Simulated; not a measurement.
## Density-of-states calculation, with input and output: Th$_{2}$NiC$_{2}$ (part 1 of 2)

- system: Th$_{2}$NiC$_{2}$ (5 atoms in the cell)
- method: DFT PBE+U by linear response, scalar-relativistic, plane waves, PAW, spin-polarised

The structure derives from a Materials Project entry. It belongs to a series of runs on one base structure; here: U by linear-response. Figures and captions count atoms from 1; the log counts them from 0 in places.

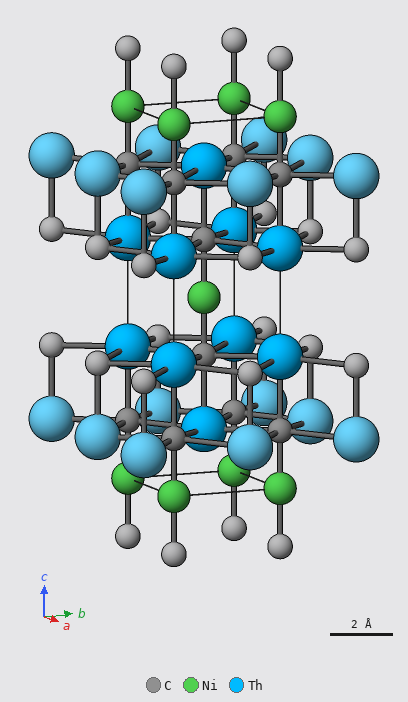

The input geometry (ball-and-stick view of the cell 2 times as large as that of the calculation, set on its symmetry axes, seen slightly off an axis; neighbours outside the cell are drawn fainter).

**The input**
```yaml
crystal:
  lattice:
    - [-1.8858624775, 1.8858624775, 6.1497243535]
    - [1.8858624775, -1.8858624775, 6.1497243535]
    - [1.8858624775, 1.8858624775, -6.1497243535]
  atoms:
    - { symbol: C, position: [0.1559349484, 0.1559349484, 0.0] }
    - { symbol: C, position: [0.8440650516, 0.8440650516, 0.0] }
    - { symbol: Ni, position: [0.0, 0.0, 0.0], spin: 0.8 }
    - { symbol: Th, position: [0.3539909907, 0.3539909907, 0.0] }
    - { symbol: Th, position: [0.6460090093, 0.6460090093, 0.0] }
basis:
  ecutwfc: 420
  ecutrho_ratio: 4
kpoints:
  mp_grid: { grid: [10, 10, 10] }
hamiltonian:
  xc: pbe
  hubbard:
    sites: [{ species: Th, l: f, u_eff: linear-response }]
    lr: { qmesh: [2, 2, 2] }
    projectors: all-electron-atomic
scf:
  occupations: { method: gaussian, width: 0.05 }
output:
  forces: true
  stress: true
  eigenvalues: true
  populations: true
  hubbard: { sites: [{ species: Th, l: f }] }
  dos: { projected: true, de: 0.02 }
  write_density: true
  write_potential: true
  elf: true
  volumetric_format: npy
magnetization:
  spin_polarized: true
```

Machine: 8 threads of Arm Neoverse V1, 24 GiB of memory available, shared host.

Launched with:
```bash
dft run input.yaml --threads 8 --pin off --max-ram 12288MiB --backend cpu --events-out ev --progress --plain --runs-dir out
```

**The program's output**
```
Warning: output.stress: scf.convergence.dr2_threshold = 1e-7 eV (the SCF's general default) is looser than the 5e-10 eV advised for a printed stress (1e-10 eV for each atom of the cell: 5). What an SCF threshold leaves in a stress goes as its square root, and in the free energy as the threshold itself, and one threshold admits the most on a small cell: of the crystals measured, under no hybrid functional and no lock of the moments, on runs that ended without the residual-converged pass, on stresses that held no estimate of that error, the worst erred by over 100 MPa in a component at 1e-7 eV an atom and by under 5 at 1e-10. Set scf.convergence.dr2_threshold to 5e-10 eV or tighter. The threshold is an SCF's pass mark: one that does not reach it within its budget of iterations ends unconverged, or closes short of it on a stop that the run arms, and scf.convergence.dr2_threshold's page says what that costs each kind of run
basis.fft_grid_basis auto: the FFT boxes are laid along the combinations [[1, -1, 0], [0, 1, 0], [1, 0, 1]] of the cell's own vectors, 5.334, 6.703 and 3.772 Å long. The dense box has 36×45×27 points. Along the cell's own vectors, as sized, it would have 45×45×45, 2.08 times as many. Of the 16 symmetry operations that the crystal satisfies within crystal.symmetry.tolerance (time reversal apart; of a slab, those that keep its plane) the dense box along the cell's own vectors carries 16, and the one as laid loses 14 of those. basis.fft_grid_basis: typed keeps the cell's own vectors: state it where this run's energies or levels are differenced outside the engine with another run's, or held beside a run that keeps those vectors. Those combinations have planes normal to reciprocal vector 3, as the cell's own vectors have. Each planar average written beside output.write_density, output.write_potential has a row for each plane of the box: 27. The volumetric files lie along those combinations, not along the cell's own vectors: a cube or XSF file states them, and fields.json those of NumPy files.
C: projections on atomic orbitals take those of the free atom [He] 2s2 2p2, of charge +0.00 (hamiltonian.pseudopotentials.projection_atoms); the dataset's partial waves leave at most 3.7e-9 of an orbital's norm unspanned inside its sphere
Ni: projections on atomic orbitals take those of the free atom [Ne] 3s2 3p6 3d8 4s2, of charge +0.00 (hamiltonian.pseudopotentials.projection_atoms); the dataset's partial waves leave at most 1.6e-6 of an orbital's norm unspanned inside its sphere
Th: projections on atomic orbitals take those of the free atom [Xe 4f14 5d10] 5f0 6s2 6p6 6d2 7s2, of charge +0.00 (hamiltonian.pseudopotentials.projection_atoms); the dataset's partial waves leave at most 9.8e-5 of an orbital's norm unspanned inside its sphere
Engine: dft, aarch64-unknown-linux-gnu
Pseudopotentials: kind: paw
Pseudopotential: C, paw, valence charge 4, recommended cutoff 420 eV (normal), C.paw
Pseudopotential: Ni, paw, valence charge 18, recommended cutoff 420 eV (normal), Ni.paw
Pseudopotential: Th, paw, valence charge 12, recommended cutoff 420 eV (normal), Th.paw
Functional definition: PBE
  parameter kappa = 0.804
  parameter beta = 0.06672455060314922
  exchange = pbe_x(kappa = kappa, mu = beta*pi^2/3)
  correlation = pbe_c(beta = beta)
davidson cushion auto → on  (block headroom 5 < Hubbard manifold empty extent 14; pin scf.eigensolver.cushion to override)
LR-U cycle 1: input U_eff = [0.000, 0.000] eV
Crystal: 5 atoms, lattice volume = 87.485 Å³
Basis set: ecut = 420 eV, 1697 PW (Γ), FFT grids on a1−a2, a2, a1+a3, exchange–correlation on 72×90×54 points (8 copies of the dense FFT grid, shifted against one another)
Bands: 31, of which v1, the nominal top of the filled ones, is band 25 counted from 1 (24 counted from 0)
Symmetry: 16 space group operations
Space group: I4/mmm (ITA 139), of the structure as read, at distance tolerance 4.4e-5 Å
Magnetic group: BNS 139.531 (UNI 1191), of the structure as read, at distance tolerance 4.4e-5 Å
k-points: 102 of 1000
Non-local potential: C, projectors of the file, l = 0: 2, l = 1: 2, l = 2: 1
Non-local potential: Ni, projectors of the file, l = 0: 3, l = 1: 2, l = 2: 3, l = 3: 1
Non-local potential: Th, projectors of the file, l = 0: 3, l = 1: 2, l = 2: 2, l = 3: 3
PAW form: soft (Blöchl's): semilocal exchange-correlation on the pseudo side does not see the compensation charge
PAW one-centre angular grid: C, 110 points (default); XC on 64 Gauss nodes
PAW one-centre angular grid: Ni, 590 points (default); XC on 64 Gauss nodes
PAW one-centre angular grid: Th, 590 points (default); XC on 64 Gauss nodes
Initial density: superposition of atomic densities (chi_scale 0.1, normalization cell, long waves kept (reshape's long-wave potential 0.02 eV rms))
Starting moments: Σ|m| = 0.8 μB on 1 of 5 sites
Initial wavefunctions: pseudopotential atomic-orbital guess
Functional: x = pbe(κ = 0.804, μ = 0.2195149727645171), c = pbe(β = 0.06672455060314922)
iter 1 solved again at ethr=9.69e-2 eV; its pass at ethr=1.00e-1 eV (dr2=4.85e1 eV) is discarded
SCF iter   1: F=—  HF=-32814.302960 eV  |F-HF|=—  |Δ(HF+E_count)|=         —  Δρ=1.25e-1 (↑9.66e-2 ↓1.25e-1)  dr2=4.82e1  dr2_m=2.12e-1  M=0.925 μB ∫|m|=1.214 μB  β_m=1.00  ethr=9.69e-2  ⟨swp⟩=2.0  Hψ=35252  notcnv=0
preconditioner: auto → Kerker (q_TF=auto, 2.485 Å⁻¹)  [metal: Δε(μ)=0.004 eV  Ē_g=9.621 eV  σ=0.050 eV  W_gap=0.04  n_scr=24 (ndim 8)  ℏωp=24.5 eV  f_vac=0.000  D(μ)=5.51/eV (n_scr^D=54)]
spin=Collinear: Kerker preconditioning applied to the charge; magnetization (m = ρ↑ − ρ↓) channel mixes plain (no charge-response kernel on spin).
SCF iter   2: F=—  HF=-32814.574006 eV  |F-HF|=—  |Δ(HF+E_count)|=   2.71e-1  Δρ=1.52e-1 (↑6.12e-2 ↓1.52e-1)  dr2=2.84e1  dr2_m=1.88e0  M=0.017 μB ∫|m|=0.223 μB  β_m=0.30  ethr=9.63e-2  ⟨swp⟩=3.5  Hψ=15281  notcnv=0
SCF iter   3: F=—  HF=-32811.111822 eV  |F-HF|=—  |Δ(HF+E_count)|=    3.46e0  Δρ=5.49e-2 (↑1.93e-2 ↓5.49e-2)  dr2=4.72e0  dr2_m=5.67e-1  M=0.107 μB ∫|m|=0.389 μB  β_m=0.30  ethr=5.69e-2  ⟨swp⟩=3.0  Hψ=14518  notcnv=0
SCF iter   4: F=—  HF=-32811.639227 eV  |F-HF|=—  |Δ(HF+E_count)|=   5.27e-1  Δρ=7.63e-2 (↑7.63e-2 ↓6.14e-2)  dr2=1.43e1  dr2_m=4.73e-2  M=0.301 μB ∫|m|=0.624 μB  β_m=0.30  ethr=9.45e-3  ⟨swp⟩=4.9  Hψ=20593  notcnv=0  defer=1
SCF iter   5: F=—  HF=-32810.877567 eV  |F-HF|=—  |Δ(HF+E_count)|=   7.62e-1  Δρ=2.79e-2 (↑1.40e-2 ↓2.79e-2)  dr2=4.92e-1  dr2_m=2.77e-1  M=0.108 μB ∫|m|=0.323 μB  β_m=0.30  ethr=9.45e-3  ⟨swp⟩=3.4  Hψ=15237  notcnv=0
SCF iter   6: F=—  HF=-32810.937647 eV  |F-HF|=—  |Δ(HF+E_count)|=   6.01e-2  Δρ=2.15e-2 (↑1.23e-2 ↓2.15e-2)  dr2=5.94e-1  dr2_m=1.56e-1  M=0.105 μB ∫|m|=0.298 μB  β_m=0.30  ethr=9.83e-4  ⟨swp⟩=5.1  Hψ=20168  notcnv=0
SCF iter   7: F=—  HF=-32810.841043 eV  |F-HF|=—  |Δ(HF+E_count)|=   9.66e-2  Δρ=1.44e-2 (↑8.33e-3 ↓1.44e-2)  dr2=6.48e-2  dr2_m=9.79e-2  M=0.096 μB ∫|m|=0.263 μB  β_m=0.30  ethr=9.83e-4  ⟨swp⟩=3.5  Hψ=16067  notcnv=0
SCF iter   8: F=—  HF=-32810.856196 eV  |F-HF|=—  |Δ(HF+E_count)|=   1.52e-2  Δρ=1.13e-2 (↑7.50e-3 ↓1.13e-2)  dr2=5.34e-2  dr2_m=6.42e-2  M=0.088 μB ∫|m|=0.228 μB  β_m=0.30  ethr=1.30e-4  ⟨swp⟩=5.3  Hψ=21757  notcnv=0
Mixer restart at iter 8: flushing history
spin-set hold released at iteration 8 (site moments contracting): the magnetisation degrees of freedom join the quasi-Newton model from the next iteration; the mixer history was flushed
SCF iter   9: F=—  HF=-32810.853664 eV  |F-HF|=—  |Δ(HF+E_count)|=   2.53e-3  Δρ=9.90e-3 (↑9.90e-3 ↓4.64e-3)  dr2=3.08e-2  dr2_m=4.01e-2  M=0.081 μB ∫|m|=0.206 μB  β_m=0.53  ethr=1.07e-4  ⟨swp⟩=3.0  Hψ=14648  notcnv=0
SCF iter  10: F=—  HF=-32810.860962 eV  |F-HF|=—  |Δ(HF+E_count)|=   7.30e-3  Δρ=1.05e-2 (↑6.31e-4 ↓1.05e-2)  dr2=7.38e-2  dr2_m=2.29e-2  M=0.060 μB ∫|m|=0.158 μB  β_m=0.64  ethr=6.17e-5  ⟨swp⟩=4.2  Hψ=18575  notcnv=0
iter 11 solved again at ethr=7.61e-7 eV; its pass at ethr=6.17e-5 eV (dr2=3.81e-4 eV) is discarded
SCF iter  11: F=—  HF=-32810.858868 eV  |F-HF|=—  |Δ(HF+E_count)|=   2.09e-3  Δρ=2.26e-3 (↑2.26e-3 ↓1.11e-3)  dr2=9.01e-4  dr2_m=2.26e-3  M=0.031 μB ∫|m|=0.083 μB  β_m=0.73  ethr=7.61e-7  ⟨swp⟩=5.4  Hψ=34588  notcnv=0
eigensolver tolerance schedule calibrated: the retry pair's looser diagonalisation under-reported the residual by θ = 0.58 (0.30/decade); ethr = c·dr2/N_el runs at the constant in force after the calibration composes with the one it found (an armed cap, an earlier calibration), c = 1.1e-2
SCF iter  12: F=—  HF=-32810.859604 eV  |F-HF|=—  |Δ(HF+E_count)|=   7.36e-4  Δρ=5.81e-4 (↑3.60e-4 ↓5.81e-4)  dr2=4.69e-4  dr2_m=6.22e-5  M=0.009 μB ∫|m|=0.029 μB  β_m=0.87  ethr=1.97e-7  ⟨swp⟩=6.1  Hψ=22175  notcnv=0
SCF iter  13: F=—  HF=-32810.859667 eV  |F-HF|=—  |Δ(HF+E_count)|=   6.23e-5  Δρ=4.08e-4 (↑1.68e-4 ↓4.08e-4)  dr2=2.15e-4  dr2_m=1.76e-5  M=0.005 μB ∫|m|=0.014 μB  β_m=0.93  ethr=1.02e-7  ⟨swp⟩=4.9  Hψ=18471  notcnv=0
SCF iter  14: F=—  HF=-32810.859671 eV  |F-HF|=—  |Δ(HF+E_count)|=   4.63e-6  Δρ=1.46e-4 (↑1.46e-4 ↓9.78e-5)  dr2=4.10e-5  dr2_m=1.06e-6  M=0.001 μB ∫|m|=0.003 μB  β_m=0.97  ethr=4.69e-8  ⟨swp⟩=4.9  Hψ=18524  notcnv=0
SCF iter  15: F=—  HF=-32810.859670 eV  |F-HF|=—  |Δ(HF+E_count)|=   9.47e-7  Δρ=4.87e-5 (↑4.38e-5 ↓4.87e-5)  dr2=5.32e-6  dr2_m=7.74e-8  M=0.000 μB ∫|m|=0.001 μB  β_m=0.79  ethr=8.94e-9  ⟨swp⟩=3.9  Hψ=15997  notcnv=0
SCF iter  16: F=—  HF=-32810.859670 eV  |F-HF|=—  |Δ(HF+E_count)|=   2.12e-7  Δρ=2.46e-5 (↑2.46e-5 ↓1.14e-5)  dr2=9.72e-7  dr2_m=4.20e-8  M=-0.000 μB ∫|m|=0.000 μB  β_m=0.89  ethr=1.16e-9  ⟨swp⟩=5.1  Hψ=21170  notcnv=0
SCF iter  17: F=—  HF=-32810.859670 eV  |F-HF|=—  |Δ(HF+E_count)|=   3.23e-8  Δρ=9.48e-6 (↑9.48e-6 ↓7.14e-6)  dr2=2.06e-7  dr2_m=1.74e-9  M=0.000 μB ∫|m|=0.000 μB  β_m=0.79  ethr=2.12e-10  ⟨swp⟩=3.6  Hψ=15487  notcnv=0
SCF iter  18: F=—  HF=-32810.859670 eV  |F-HF|=—  |Δ(HF+E_count)|=   1.00e-8  Δρ=6.75e-7 (↑3.93e-7 ↓6.75e-7)  dr2=8.12e-10  dr2_m=4.65e-11  M=0.000 μB ∫|m|=0.000 μB  β_m=0.87  ethr=4.49e-11  ⟨swp⟩=4.8  Hψ=17895  notcnv=0
SCF iter  19: F=—  HF=-32810.859670 eV  |F-HF|=—  |Δ(HF+E_count)|=  3.93e-10  Δρ=3.93e-7 (↑3.93e-7 ↓3.63e-7)  dr2=4.65e-10  dr2_m=5.16e-12  M=-0.000 μB ∫|m|=0.000 μB  β_m=0.93  ethr=2.18e-12 (applied; sched 1.00e-12)  ⟨swp⟩=4.5  Hψ=20292  notcnv=0
SCF iter  20: F=—  HF=-32810.859670 eV  |F-HF|=—  |Δ(HF+E_count)|=    0.00e0  Δρ=5.31e-8 (↑5.31e-8 ↓4.43e-8)  dr2=1.03e-11  dr2_m=2.50e-13  M=0.000 μB ∫|m|=0.000 μB  β_m=0.91  ethr=1.27e-12 (applied; sched 1.00e-12)  ⟨swp⟩=2.1  Hψ=12887  notcnv=0
SCF iter  21: F=-32810.859670 eV  HF=-32810.859670 eV  |F-HF|=2.91e-11  |Δ(HF+E_count)|=  7.28e-12  Δρ=6.27e-8 (↑6.27e-8 ↓5.52e-8)  dr2=8.59e-12  dr2_m=2.61e-13  M=-0.000 μB ∫|m|=0.000 μB  ethr=1.25e-12 (applied; sched 1.00e-12)  ⟨swp⟩=2.0  Hψ=12874  notcnv=0
WARN: the starting moments were not kept: the SCF closed with an absolute magnetisation of 2.7e-6 μB, where they sum to 0.8 μB in size (1 site). That is at most 0.1 of that sum. Measured as dr2_m measures the in/out step, that magnetisation stands 2.0e-12 eV from none, at or under the dr2_threshold of 1.0e-11 eV: it is no larger than a step whose dr2_m would equal this threshold. The system may hold no moment; this SCF shows only that its start led to no more than that. To try another start: raise the starting moments (crystal.atoms[].spin, magnetization.per_species, magnetization.initial_magnetization, or on a non-collinear deck that types none of these the spinor_matrix: blocks that start its atoms; where the total moment is fixed, keep their sum and leave initial_magnetization as it is; typed ones take the place of any that the run laid by itself, positive ones on a crystal's lanthanoids without a Hubbard term where scf.initial_density.shell_occupations: [] is typed) or, if the notice of its spin-set hold's release reads "site moments contracting" or "site moments show no strong build", lengthen the hold (scf.mixing.spin_hold: { on: { confirm: 4 } }). Each may lead to a state that holds a moment.
SCF 1 converged in 21 iterations: F = -32810.859670 eV  dr2 = 8.59e-12
  greatest PAW one-centre occupation: 1.000 electrons in one spin orbital (limit 2), on the Ni atom at site 2 (counted from 0), in its partial waves of l = 1
LR-U reference ψ shed before the perturbed-orbit SCFs — 0.16 GiB of wavefunction and exchange-operator storage released
NSCF: frozen V_eff on 102 k-points
NSCF: frozen V_eff on 564 k-points
DFPT response loops at q = (0, -0.5, 0) (fractional): preconditioner auto → Kerker (q_TF=auto, 2.485 Å⁻¹) (partly filled bands, converged f_vac=0.000); β = 1.00, the filter's whole step (`scf.mixing.beta` (0.30) is not read by the response loops under this deck's `scf.mixing.preconditioner`; to damp them name `kerker` or `kerker_dos`, under which they read `scf.mixing.beta`, and type it under 1.00, their step now; both keys bind the ground state too); Broyden in place of MSR1
NSCF: frozen V_eff on 342 k-points
DFPT response loops at q = (0, 0, -0.5) (fractional): mixed as the last ones told, above
NSCF: frozen V_eff on 102 k-points
DFPT response loops at q = (0, 0, 0) (fractional): mixed as the last ones told, above
NSCF: frozen V_eff on 204 k-points
DFPT response loops at q = (-0.5, -0.5, -0.5) (fractional): mixed as the last ones told, above
LR-U cycle 1: largest |computed − input| of the U and V asked for = 1.3839 eV
LR-U result after 1 cycle(s), on the 2×2×2 q mesh at shift [0, 0, 0]:
  orbit [3, 4]: n₀ = 0.9607, χ₀ = -0.3465 eV⁻¹, χ = -0.2342 eV⁻¹, U = 1.384 eV (written back: yes)
  q = [0.0000, 0.0000, 0.0000], weight 0.1250: sites [3] shifted on 102 pairs of k-points with 31 bands, 8 passes, the loops' stops and last bands leave some 1.3e-4 eV⁻¹ in χ
  q = [0.0000, 0.0000, -0.5000], weight 0.2500: sites [3] shifted on 171 pairs of k-points with 31 bands, 6 passes, the loops' stops and last bands leave some 1.5e-4 eV⁻¹ in χ
  q = [0.0000, -0.5000, 0.0000], weight 0.5000: sites [3] shifted on 282 pairs of k-points with 31 bands, 6 passes, the loops' stops and last bands leave some 1.4e-4 eV⁻¹ in χ
  q = [-0.5000, -0.5000, -0.5000], weight 0.1250: sites [3] shifted on 102 pairs of k-points with 31 bands, 8 passes, the loops' stops and last bands leave some 1.3e-4 eV⁻¹ in χ
```

Run time: the run behind this (5 atoms in its input) needed 2.9 min (wall time) on 8 threads of Arm Neoverse V1. The machine was shared with other jobs. The program was a development build.
